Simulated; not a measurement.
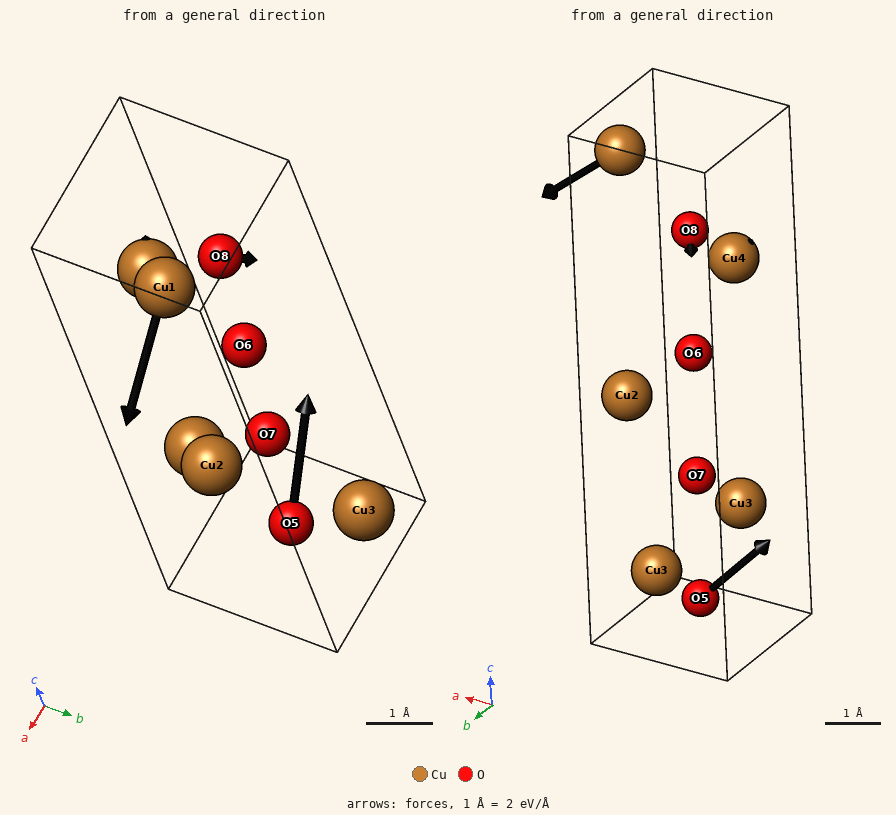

The crystal in a spheres-only representation, seen from two general directions. The simulation cell is drawn as a box. The arrows are the computed forces on the atoms.

System: CuO. Method used: DFT PBE+U, scalar-relativistic, plane waves, PAW. It ran with a cutoff energy of 420 eV, a 16×16×5 k-point mesh, Gaussian smearing of 0.15 eV, U_eff = 4.00 eV on Cu d, no spin polarisation.

Question: Are the atoms in equilibrium?

Answer: No. The atoms still feel forces of up to about 3.7 eV/Å, far above a usual threshold of 0.01 to 0.03 eV/Å.

Starting structure: a structure as deposited in the Crystallography Open Database. The cell was then strained or its atoms displaced on purpose. It was run through an electronic-structure code as a DFT input.

Run time: a run of the PBE+U single point behind this (8 atoms in its input) took 5.1 min of wall time on 2 threads of Arm Neoverse V2, with a peak memory of 3.7 GiB. The host was shared with other jobs. The program was a development build.
